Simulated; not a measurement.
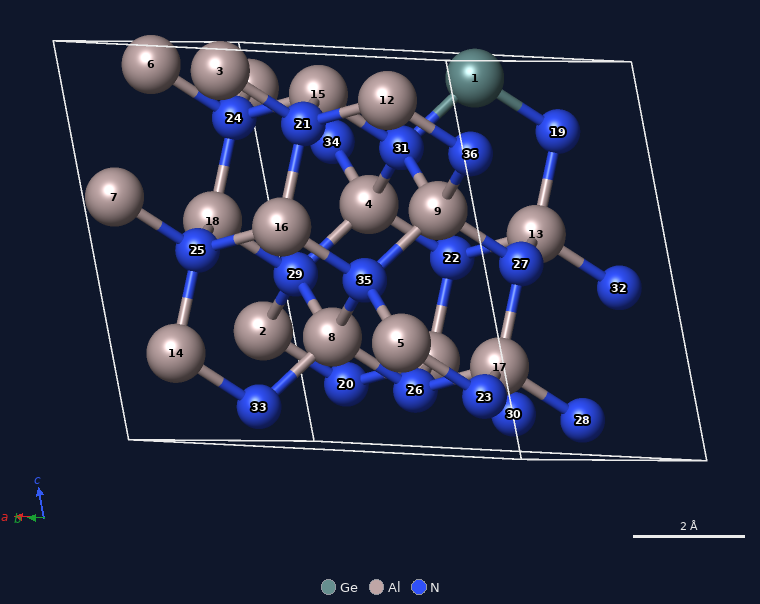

*The input geometry (ball-and-stick view of the cell of the calculation, seen at an oblique angle; atoms are numbered from 1 in the order of the input).*

Near neighbours in the crystal (not all of them lie inside the picture): Ge has 4 N at 1.90 to 1.91 Å; Al has 4 N at 1.90 to 1.91 Å; N has 3 Al at 1.90 to 1.91 Å and 1 Ge at 1.90 to 1.91 Å; N has 4 Al at 1.90 to 1.91 Å.

**Geometry relaxation of Al₁₇GeN₁₈ (part 1 of 3)**

System: Al₁₇GeN₁₈ (defect cell, 36 atoms in the cell).
Method: DFT PBE, scalar-relativistic, plane waves, PAW, spin-polarised.

The structure derives from a Materials Project entry. It belongs to a series of runs on one base structure; here: Ge_Al, charge +0, atoms relaxed at the host's cell. Figures and captions count atoms from 1; the log counts them from 0 in places.

The input
```yaml
crystal:
  lattice:
    - [4.6953054387, -2.710835859, -5.0180193796]
    - [-4.6953054387, -2.710835859, -5.0180193796]
    - [0.0, 5.4216717179, -5.0180193796]
  atoms:
    - { symbol: Ge, position: [0.2780327949, 0.2780327949, 0.9446994615], spin: 0.2 }
    - { symbol: Al, position: [0.9446994615, 0.2780327949, 0.2780327949] }
    - { symbol: Al, position: [0.6113661282, 0.9446994615, 0.9446994615] }
    - { symbol: Al, position: [0.6113661282, 0.2780327949, 0.6113661282] }
    - { symbol: Al, position: [0.2780327949, 0.9446994615, 0.2780327949] }
    - { symbol: Al, position: [0.9446994615, 0.6113661282, 0.9446994615] }
    - { symbol: Al, position: [0.9446994615, 0.9446994615, 0.6113661282] }
    - { symbol: Al, position: [0.6113661282, 0.6113661282, 0.2780327949] }
    - { symbol: Al, position: [0.2780327949, 0.6113661282, 0.6113661282] }
    - { symbol: Al, position: [0.889143906, 0.2224772393, 0.889143906] }
    - { symbol: Al, position: [0.5558105727, 0.2224772393, 0.2224772393] }
    - { symbol: Al, position: [0.2224772393, 0.889143906, 0.889143906] }
    - { symbol: Al, position: [0.2224772393, 0.2224772393, 0.5558105727] }
    - { symbol: Al, position: [0.889143906, 0.889143906, 0.2224772393] }
    - { symbol: Al, position: [0.5558105727, 0.5558105727, 0.889143906] }
    - { symbol: Al, position: [0.5558105727, 0.889143906, 0.5558105727] }
    - { symbol: Al, position: [0.2224772393, 0.5558105727, 0.2224772393] }
    - { symbol: Al, position: [0.889143906, 0.5558105727, 0.5558105727] }
    - { symbol: "N", position: [0.150856094, 0.150856094, 0.8175227607], spin: 0.2 }
    - { symbol: "N", position: [0.8175227607, 0.150856094, 0.150856094] }
    - { symbol: "N", position: [0.4841894273, 0.8175227607, 0.8175227607] }
    - { symbol: "N", position: [0.4841894273, 0.150856094, 0.4841894273] }
    - { symbol: "N", position: [0.150856094, 0.8175227607, 0.150856094] }
    - { symbol: "N", position: [0.8175227607, 0.4841894273, 0.8175227607] }
    - { symbol: "N", position: [0.8175227607, 0.8175227607, 0.4841894273] }
    - { symbol: "N", position: [0.4841894273, 0.4841894273, 0.150856094] }
    - { symbol: "N", position: [0.150856094, 0.4841894273, 0.4841894273] }
    - { symbol: "N", position: [0.0953005385, 0.4286338718, 0.0953005385], spin: 0.2 }
    - { symbol: "N", position: [0.7619672051, 0.4286338718, 0.4286338718] }
    - { symbol: "N", position: [0.4286338718, 0.0953005385, 0.0953005385], spin: 0.2 }
    - { symbol: "N", position: [0.4286338718, 0.4286338718, 0.7619672051], spin: 0.2 }
    - { symbol: "N", position: [0.0953005385, 0.0953005385, 0.4286338718] }
    - { symbol: "N", position: [0.7619672051, 0.7619672051, 0.0953005385] }
    - { symbol: "N", position: [0.7619672051, 0.0953005385, 0.7619672051] }
    - { symbol: "N", position: [0.4286338718, 0.7619672051, 0.4286338718] }
    - { symbol: "N", position: [0.0953005385, 0.7619672051, 0.7619672051] }
  host:
    lattice:
      - [3.1302036258, 0.0, 0.0]
      - [-1.5651018129, 2.710835859, 0.0]
      - [0.0, 0.0, 5.0180193796]
    atoms:
      - { symbol: Al, position: [0.6666666667, 0.3333333333, 0.4992349487] }
      - { symbol: Al, position: [0.3333333333, 0.6666666667, 0.9992349487] }
      - { symbol: "N", position: [0.6666666667, 0.3333333333, 0.8807650513] }
      - { symbol: "N", position: [0.3333333333, 0.6666666667, 0.3807650513] }
basis:
  ecutwfc: 420
  xc_grid: 2
kpoints:
  mp_grid: { grid: [2, 2, 2], shift: [0.5, 0.5, 0.5] }
hamiltonian:
  xc: pbe
scf:
  occupations: { method: gaussian, width: 0.02 }
  lower_state_search: "off"
output:
  forces: true
  stress: false
  eigenvalues: true
  populations: true
  charged_corrections:
    defect_position: [0.27803279, 0.27803279, 0.94469946]
    epsilon: [[8.2882, 0.0, 0.0], [0.0, 8.2882, 0.0], [0.0, 0.0, 9.8362]]
  write_density: true
  write_potential: true
  elf: true
  volumetric_format: npy
magnetization:
  spin_polarized: true
relax:
  adjacent_minimum: "off"
  f_tol: 0.03
  max_steps: 40
```

Launched with:
```bash
dft run input.yaml --threads 8 --pin off --max-ram 16384MiB --backend cpu --events-out ev --progress --plain --runs-dir out
```

Output
```
Engine: dft, aarch64-unknown-linux-gnu
Pseudopotentials: kind: paw
Pseudopotential: Ge, paw, valence charge 14, recommended cutoff 420 eV (normal), Ge.paw
Pseudopotential: Al, paw, valence charge 3, recommended cutoff 420 eV (normal), Al.paw
Pseudopotential: N, paw, valence charge 5, recommended cutoff 420 eV (normal), N.paw
Functional definition: PBE
  parameter kappa = 0.804
  parameter beta = 0.06672455060314922
  exchange = pbe_x(kappa = kappa, mu = beta*pi^2/3)
  correlation = pbe_c(beta = beta)
Crystal: 36 atoms, lattice volume = 383.222 Å³
Basis set: ecut = 420 eV, 7511 PW (Γ), exchange–correlation on 100×100×100 points (8 copies of the dense FFT grid, shifted against one another)
Bands: 114, of which v1, the nominal top of the filled ones, is band 78 counted from 1 (77 counted from 0)
Symmetry: 6 space group operations
Space group: R3m (ITA 160), of the structure as read, at distance tolerance 7.3e-5 Å
Magnetic group: BNS 160.65 (UNI 1295), of the structure as read, at distance tolerance 7.3e-5 Å
k-points: 2 of 8 (time reversal used)
Non-local potential: Ge, projectors of the file, l = 0: 2, l = 1: 2, l = 2: 3, l = 3: 1
Non-local potential: Al, projectors of the file, l = 0: 2, l = 1: 2, l = 2: 1
Non-local potential: N, projectors of the file, l = 0: 2, l = 1: 2, l = 2: 1
PAW form: soft (Blöchl's): semilocal exchange-correlation on the pseudo side does not see the compensation charge
PAW one-centre angular grid: Ge, 590 points (default); XC on 64 Gauss nodes
PAW one-centre angular grid: Al, 110 points (default); XC on 64 Gauss nodes
PAW one-centre angular grid: N, 110 points (default); XC on 64 Gauss nodes
Initial density: superposition of atomic densities (chi_scale 0.1, normalization cell, long waves kept (reshape's long-wave potential 0.01 eV rms))
Starting moments: Σ|m| = 1 μB on 5 of 36 sites
Initial wavefunctions: pseudopotential atomic-orbital guess
Functional: x = pbe(κ = 0.804, μ = 0.2195149727645171), c = pbe(β = 0.06672455060314922)
SCF iter   1: F=—  HF=-20413.993869 eV  |F-HF|=—  |Δ(HF+E_count)|=         —  Δρ=6.99e-2 (↑6.72e-2 ↓6.99e-2)  dr2=8.74e1  dr2_m=1.29e-1  M=0.500 μB ∫|m|=0.530 μB  β_m=0.30  ethr=3.10e-3  ⟨swp⟩=6.0  Hψ=1971  notcnv=0  defer=44
preconditioner: auto → Resta (q_TF=auto, 2.346 Å⁻¹)  ε∞=3.6  [insulator: Δε(μ)=0.074 eV  Ē_g=14.059 eV  σ=0.020 eV  W_gap=0.67  n_scr=92 (ndim 8)  ℏωp=22.8 eV  f_vac=0.000  D(μ)=19.28/eV (n_scr^D=190)  ε∞_Penn≈3.6]
spin=Collinear: Resta preconditioning applied to the charge; magnetization (m = ρ↑ − ρ↓) channel mixes plain (no charge-response kernel on spin).
SCF iter   2: F=—  HF=-20394.100719 eV  |F-HF|=—  |Δ(HF+E_count)|=    1.99e1  Δρ=3.37e-2 (↑3.13e-2 ↓3.37e-2)  dr2=1.99e1  dr2_m=6.49e-2  M=0.500 μB ∫|m|=0.527 μB  β_m=0.30  ethr=3.10e-3  ⟨swp⟩=2.5  Hψ=862  notcnv=0  defer=118
SCF iter   3: F=—  HF=-20389.102124 eV  |F-HF|=—  |Δ(HF+E_count)|=    5.00e0  Δρ=1.73e-2 (↑1.69e-2 ↓1.73e-2)  dr2=2.19e0  dr2_m=3.50e-2  M=0.500 μB ∫|m|=0.519 μB  β_m=0.30  ethr=3.10e-3  ⟨swp⟩=2.5  Hψ=834  notcnv=0  defer=118
SCF iter   4: F=—  HF=-20388.827257 eV  |F-HF|=—  |Δ(HF+E_count)|=   2.75e-1  Δρ=3.38e-3 (↑3.38e-3 ↓2.84e-3)  dr2=5.65e-2  dr2_m=1.80e-2  M=0.500 μB ∫|m|=0.520 μB  β_m=0.30  ethr=1.41e-3  ⟨swp⟩=2.2  Hψ=367  notcnv=0  defer=118
SCF iter   5: F=—  HF=-20388.848768 eV  |F-HF|=—  |Δ(HF+E_count)|=   2.15e-2  Δρ=2.41e-3 (↑2.41e-3 ↓1.84e-3)  dr2=1.38e-2  dr2_m=9.66e-3  M=0.500 μB ∫|m|=0.520 μB  β_m=0.30  ethr=3.65e-5  ⟨swp⟩=3.0  Hψ=660  notcnv=0  defer=118
SCF iter   6: F=—  HF=-20388.859059 eV  |F-HF|=—  |Δ(HF+E_count)|=   1.03e-2  Δρ=1.38e-3 (↑1.16e-3 ↓1.38e-3)  dr2=1.67e-3  dr2_m=5.28e-3  M=0.500 μB ∫|m|=0.521 μB  β_m=0.30  ethr=8.87e-6  ⟨swp⟩=2.0  Hψ=794  notcnv=0  defer=118
SCF iter   7: F=—  HF=-20388.860201 eV  |F-HF|=—  |Δ(HF+E_count)|=   1.14e-3  Δρ=9.69e-4 (↑8.86e-4 ↓9.69e-4)  dr2=5.81e-4  dr2_m=2.90e-3  M=0.500 μB ∫|m|=0.521 μB  β_m=0.30  ethr=1.08e-6  ⟨swp⟩=2.0  Hψ=643  notcnv=0  defer=118
Mixer restart at iter 7: flushing history
spin-set hold released at iteration 7 (site moments contracting): the magnetisation degrees of freedom join the quasi-Newton model from the next iteration; the mixer history was flushed
SCF iter   8: F=—  HF=-20388.861014 eV  |F-HF|=—  |Δ(HF+E_count)|=   8.13e-4  Δρ=7.09e-4 (↑6.71e-4 ↓7.09e-4)  dr2=3.04e-4  dr2_m=1.61e-3  M=0.500 μB ∫|m|=0.522 μB  β_m=0.65  ethr=3.75e-7  ⟨swp⟩=2.0  Hψ=519  notcnv=0  defer=118
SCF iter   9: F=—  HF=-20388.862311 eV  |F-HF|=—  |Δ(HF+E_count)|=   1.30e-3  Δρ=9.00e-5 (↑6.72e-5 ↓9.00e-5)  dr2=1.82e-5  dr2_m=1.89e-5  M=0.500 μB ∫|m|=0.526 μB  β_m=0.72  ethr=1.96e-7  ⟨swp⟩=2.5  Hψ=659  notcnv=0  defer=118
iter 10 did not close the SCF: its close was put off for a magnetic moment that had not settled (scf_convergence_deferred on its scf_iter line)
SCF iter  10: F=-20388.862339 eV  HF=-20388.862338 eV  |F-HF|=1.68e-6  |Δ(HF+E_count)|=   2.70e-5  Δρ=3.94e-5 (↑3.94e-5 ↓2.49e-5)  dr2=3.30e-6  dr2_m=2.91e-6  M=0.500 μB ∫|m|=0.527 μB  β_m=0.80  ethr=1.18e-8  ⟨swp⟩=21.8  Hψ=4389  notcnv=0
SCF iter  11: F=-20388.862342 eV  HF=-20388.862342 eV  |F-HF|=8.66e-8  |Δ(HF+E_count)|=   4.01e-6  Δρ=4.87e-6 (↑3.46e-6 ↓4.87e-6)  dr2=1.81e-7  dr2_m=3.19e-8  M=0.500 μB ∫|m|=0.528 μB  ethr=2.13e-9  ⟨swp⟩=7.0  Hψ=2819  notcnv=0
SCF 1 converged in 11 iterations: F = -20388.862342 eV  dr2 = 1.81e-7
  greatest PAW one-centre occupation: 0.999 electrons in one spin orbital (limit 2), on the Ge atom at site 0 (counted from 0), in its partial waves of l = 2
relax step   1: F+E_penalty+E_count = -20388.86234158 eV  Δ(F+E_penalty+E_count) = +0.000e0 eV  max|allowed force component| = 8.161e-1 eV/Å  Δτ_max = 0.0000 Å  (11 SCF iters, dr2 threshold 2.25e-5 eV, accepted)
Initial density: handed on by an earlier stage of this run
Starting moments: Σ|m| = 1 μB on 5 of 36 sites; this step starts from the density that it was given
Initial wavefunctions: those handed on with the density
iter 1 solved again at ethr=1.69e-5 eV; its pass at ethr=3.10e-3 eV (dr2=2.62e-2 eV) is discarded
SCF iter   1: F=—  HF=-20389.011989 eV  |F-HF|=—  |Δ(HF+E_count)|=         —  Δρ=1.57e-3 (↑1.30e-3 ↓1.57e-3)  dr2=2.70e-2  dr2_m=7.37e-4  M=0.500 μB ∫|m|=0.531 μB  β_m=0.30  ethr=1.69e-5  ⟨swp⟩=1.8  Hψ=1136  notcnv=0  defer=112
preconditioner: auto → Resta (q_TF=auto, 2.346 Å⁻¹)  ε∞=4.1  [insulator: Δε(μ)=0.120 eV  Ē_g=12.969 eV  σ=0.020 eV  W_gap=0.67  n_scr=92 (ndim 8)  ℏωp=22.8 eV  f_vac=0.000  D(μ)=19.28/eV (n_scr^D=190)  ε∞_Penn≈4.1]
spin=Collinear: Resta preconditioning applied to the charge; magnetization (m = ρ↑ − ρ↓) channel mixes plain (no charge-response kernel on spin).
SCF iter   2: F=—  HF=-20389.008042 eV  |F-HF|=—  |Δ(HF+E_count)|=   3.95e-3  Δρ=1.07e-3 (↑9.42e-4 ↓1.07e-3)  dr2=1.40e-2  dr2_m=4.48e-4  M=0.500 μB ∫|m|=0.531 μB  β_m=0.64  ethr=1.69e-5  ⟨swp⟩=1.2  Hψ=345  notcnv=0  defer=112
SCF iter   3: F=—  HF=-20389.004475 eV  |F-HF|=—  |Δ(HF+E_count)|=   3.57e-3  Δρ=2.78e-4 (↑2.58e-4 ↓2.78e-4)  dr2=9.00e-4  dr2_m=9.41e-6  M=0.500 μB ∫|m|=0.530 μB  β_m=0.61  ethr=9.06e-6  ⟨swp⟩=2.0  Hψ=631  notcnv=0  defer=112
SCF iter   4: F=—  HF=-20389.004309 eV  |F-HF|=—  |Δ(HF+E_count)|=   1.66e-4  Δρ=7.53e-5 (↑7.53e-5 ↓6.89e-5)  dr2=6.68e-5  dr2_m=7.51e-7  M=0.500 μB ∫|m|=0.530 μB  β_m=0.78  ethr=5.80e-7  ⟨swp⟩=2.0  Hψ=609  notcnv=0  defer=112
SCF iter   5: F=-20389.004308 eV  HF=-20389.004309 eV  |F-HF|=1.25e-6  |Δ(HF+E_count)|=   3.45e-7  Δρ=1.75e-5 (↑1.75e-5 ↓1.75e-5)  dr2=3.99e-6  dr2_m=4.72e-8  M=0.500 μB ∫|m|=0.530 μB  ethr=2.69e-8  ⟨swp⟩=19.2  Hψ=3747  notcnv=0
SCF 2 converged in 5 iterations: F = -20389.004308 eV  dr2 = 3.99e-6
[... from here on the iterations of each SCF are left out, up to the last one ...]
relax step   2: F+E_penalty+E_count = -20389.00430803 eV  Δ(F+E_penalty+E_count) = -1.420e-1 eV  max|allowed force component| = 7.379e-1 eV/Å  Δτ_max = 0.0311 Å  (5 SCF iters, dr2 threshold 4.16e-5 eV, accepted)
preconditioner: auto → Resta (q_TF=auto, 2.346 Å⁻¹)  ε∞=4.1  [insulator: Δε(μ)=0.142 eV  Ē_g=12.954 eV  σ=0.020 eV  W_gap=0.67  n_scr=92 (ndim 8)  ℏωp=22.8 eV  f_vac=0.000  D(μ)=19.28/eV (n_scr^D=190)  ε∞_Penn≈4.1]
spin=Collinear: Resta preconditioning applied to the charge; magnetization (m = ρ↑ − ρ↓) channel mixes plain (no charge-response kernel on spin).
SCF 3 converged in 6 iterations: F = -20389.124566 eV  dr2 = 3.06e-6
relax step   3: F+E_penalty+E_count = -20389.12456641 eV  Δ(F+E_penalty+E_count) = -1.203e-1 eV  max|allowed force component| = 3.556e-1 eV/Å  Δτ_max = 0.0721 Å  (6 SCF iters, dr2 threshold 3.40e-5 eV, accepted)
preconditioner: auto → Resta (q_TF=auto, 2.346 Å⁻¹)  ε∞=4.1  [insulator: Δε(μ)=0.180 eV  Ē_g=12.940 eV  σ=0.020 eV  W_gap=0.68  n_scr=92 (ndim 8)  ℏωp=22.8 eV  f_vac=0.000  D(μ)=20.32/eV (n_scr^D=196)  ε∞_Penn≈4.1]
spin=Collinear: Resta preconditioning applied to the charge; magnetization (m = ρ↑ − ρ↓) channel mixes plain (no charge-response kernel on spin).
iteration 31: the SCF's residuals had fallen too slowly under its mixing. It goes on by minimising its free energy, and can end on another state than longer mixing would; under `scf.algorithm: density_mixing` no SCF does so, but by `scf.convergence.dm_fallback`
SCF 4 converged in 36 iterations: F = -20389.168702 eV  dr2 = 9.55e-7
relax step   4: F+E_penalty+E_count = -20389.16870210 eV  Δ(F+E_penalty+E_count) = -4.414e-2 eV  max|allowed force component| = 1.340e-1 eV/Å  Δτ_max = 0.0508 Å  (36 SCF iters, dr2 threshold 2.94e-5 eV, accepted)
preconditioner: auto → Resta (q_TF=auto, 2.346 Å⁻¹)  ε∞=4.1  [insulator: Δε(μ)=0.195 eV  Ē_g=12.943 eV  σ=0.020 eV  W_gap=1.00  n_scr=92 (ndim 8)  ℏωp=22.8 eV  f_vac=0.000  D(μ)=0.00/eV (n_scr^D=0)  ε∞_Penn≈4.1]
spin=Collinear: Resta preconditioning applied to the charge; magnetization (m = ρ↑ − ρ↓) channel mixes plain (no charge-response kernel on spin).
SCF 5 converged in 6 iterations: F = -20389.172010 eV  dr2 = 5.14e-8
relax step   5: F+E_penalty+E_count = -20389.17201046 eV  Δ(F+E_penalty+E_count) = -3.308e-3 eV  max|allowed force component| = 9.490e-2 eV/Å  Δτ_max = 0.0090 Å  (6 SCF iters, dr2 threshold 2.55e-6 eV, accepted)
preconditioner: auto → Resta (q_TF=auto, 2.346 Å⁻¹)  ε∞=4.1  [insulator: Δε(μ)=0.209 eV  Ē_g=12.942 eV  σ=0.020 eV  W_gap=1.00  n_scr=92 (ndim 8)  ℏωp=22.8 eV  f_vac=0.000  D(μ)=0.00/eV (n_scr^D=0)  ε∞_Penn≈4.1]
spin=Collinear: Resta preconditioning applied to the charge; magnetization (m = ρ↑ − ρ↓) channel mixes plain (no charge-response kernel on spin).
SCF 6 converged in 7 iterations: F = -20389.173803 eV  dr2 = 7.07e-9
relax step   6: F+E_penalty+E_count = -20389.17380288 eV  Δ(F+E_penalty+E_count) = -1.792e-3 eV  max|allowed force component| = 5.676e-2 eV/Å  Δτ_max = 0.0190 Å  (7 SCF iters, dr2 threshold 1.28e-6 eV, accepted)
preconditioner: auto → Resta (q_TF=auto, 2.346 Å⁻¹)  ε∞=4.1  [insulator: Δε(μ)=0.210 eV  Ē_g=12.942 eV  σ=0.020 eV  W_gap=1.00  n_scr=92 (ndim 8)  ℏωp=22.8 eV  f_vac=0.000  D(μ)=0.00/eV (n_scr^D=0)  ε∞_Penn≈4.1]
spin=Collinear: Resta preconditioning applied to the charge; magnetization (m = ρ↑ − ρ↓) channel mixes plain (no charge-response kernel on spin).
SCF 7 converged in 5 iterations: F = -20389.174252 eV  dr2 = 2.19e-7
relax step   7: F+E_penalty+E_count = -20389.17425200 eV  Δ(F+E_penalty+E_count) = -4.491e-4 eV  max|allowed force component| = 3.446e-2 eV/Å  Δτ_max = 0.0043 Å  (5 SCF iters, dr2 threshold 1.15e-6 eV, accepted)
SCF iter   1: F=—  HF=-20389.174171 eV  |F-HF|=—  |Δ(HF+E_count)|=         —  Δρ=1.84e-4 (↑1.57e-4 ↓1.84e-4)  dr2=3.01e-4  dr2_m=3.71e-5  M=1.000 μB ∫|m|=1.083 μB  β_m=0.30  ethr=2.33e-6  ⟨swp⟩=2.0  Hψ=857  notcnv=0  defer=118
preconditioner: auto → Resta (q_TF=auto, 2.346 Å⁻¹)  ε∞=4.1  [insulator: Δε(μ)=0.216 eV  Ē_g=12.942 eV  σ=0.020 eV  W_gap=1.00  n_scr=92 (ndim 8)  ℏωp=22.8 eV  f_vac=0.000  D(μ)=0.00/eV (n_scr^D=0)  ε∞_Penn≈4.1]
spin=Collinear: Resta preconditioning applied to the charge; magnetization (m = ρ↑ − ρ↓) channel mixes plain (no charge-response kernel on spin).
SCF iter   2: F=—  HF=-20389.174130 eV  |F-HF|=—  |Δ(HF+E_count)|=   4.05e-5  Δρ=1.27e-4 (↑1.01e-4 ↓1.27e-4)  dr2=1.20e-4  dr2_m=1.95e-5  M=1.000 μB ∫|m|=1.083 μB  β_m=0.55  ethr=1.94e-7  ⟨swp⟩=1.0  Hψ=528  notcnv=0  defer=118
SCF iter   3: F=—  HF=-20389.174116 eV  |F-HF|=—  |Δ(HF+E_count)|=   1.41e-5  Δρ=3.65e-5 (↑3.65e-5 ↓2.40e-5)  dr2=8.47e-6  dr2_m=1.46e-6  M=1.000 μB ∫|m|=1.083 μB  β_m=0.58  ethr=7.77e-8  ⟨swp⟩=2.0  Hψ=644  notcnv=0  defer=118
SCF iter   4: F=—  HF=-20389.174415 eV  |F-HF|=—  |Δ(HF+E_count)|=   2.99e-4  Δρ=9.92e-6 (↑9.92e-6 ↓8.24e-6)  dr2=5.35e-7  dr2_m=8.47e-8  M=1.000 μB ∫|m|=1.083 μB  β_m=0.76  ethr=5.46e-9  ⟨swp⟩=2.0  Hψ=644  notcnv=0  defer=118
SCF iter   5: F=—  HF=-20389.174415 eV  |F-HF|=—  |Δ(HF+E_count)|=   1.43e-7  Δρ=3.61e-6 (↑3.61e-6 ↓2.72e-6)  dr2=1.47e-7  dr2_m=3.30e-9  M=1.000 μB ∫|m|=1.083 μB  β_m=0.66  ethr=6.45e-11  ⟨swp⟩=14.2  Hψ=3008  notcnv=0
iter 6 did not close the SCF: its close was put off for a magnetic moment that had not settled (scf_convergence_deferred on its scf_iter line)
SCF iter   6: F=-20389.174415 eV  HF=-20389.174415 eV  |F-HF|=1.33e-9  |Δ(HF+E_count)|=   2.62e-8  Δρ=9.46e-7 (↑6.93e-7 ↓9.46e-7)  dr2=5.42e-9  dr2_m=6.27e-10  M=1.000 μB ∫|m|=1.083 μB  β_m=0.83  ethr=6.45e-11  ⟨swp⟩=6.5  Hψ=2003  notcnv=0
SCF iter   7: F=-20389.174415 eV  HF=-20389.174415 eV  |F-HF|=8.73e-11  |Δ(HF+E_count)|=   2.58e-9  Δρ=1.69e-7 (↑1.56e-7 ↓1.69e-7)  dr2=3.44e-10  dr2_m=1.88e-11  M=1.000 μB ∫|m|=1.083 μB  ethr=3.50e-12  ⟨swp⟩=4.0  Hψ=1904  notcnv=0
SCF 8 converged in 7 iterations: F = -20389.174415 eV  dr2 = 3.44e-10
relax step   8: F+E_penalty+E_count = -20389.17441528 eV  Δ(F+E_penalty+E_count) = -1.633e-4 eV  max|allowed force component| = 1.401e-2 eV/Å  Δτ_max = 0.0051 Å  (7 SCF iters, accepted)
```

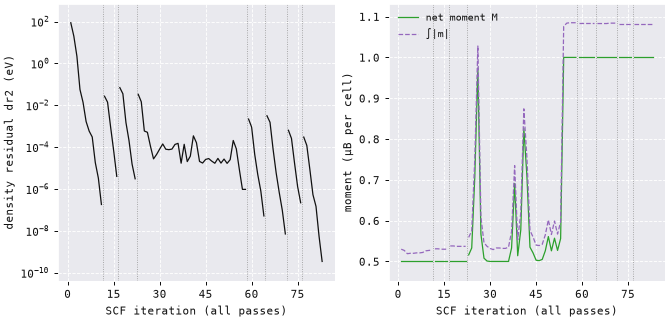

*Convergence of the self-consistent field: density residual dr2 and magnetic moment against the SCF iteration. The dotted lines part the SCF passes of the relaxation: geometry steps, rejected trials and re-solves on a re-selected basis.*

The 8 passes take 5 to 36 iterations each, 83 in all. The net moment goes from 0.5 to 1.0 μB per cell.

Cost: the PBE relaxation behind this (36 atoms in its input) took 80 s of wall time on 8 threads of Arm Neoverse V1, with a peak memory of 1.4 GiB. The machine was shared with other jobs. The program was a development build.
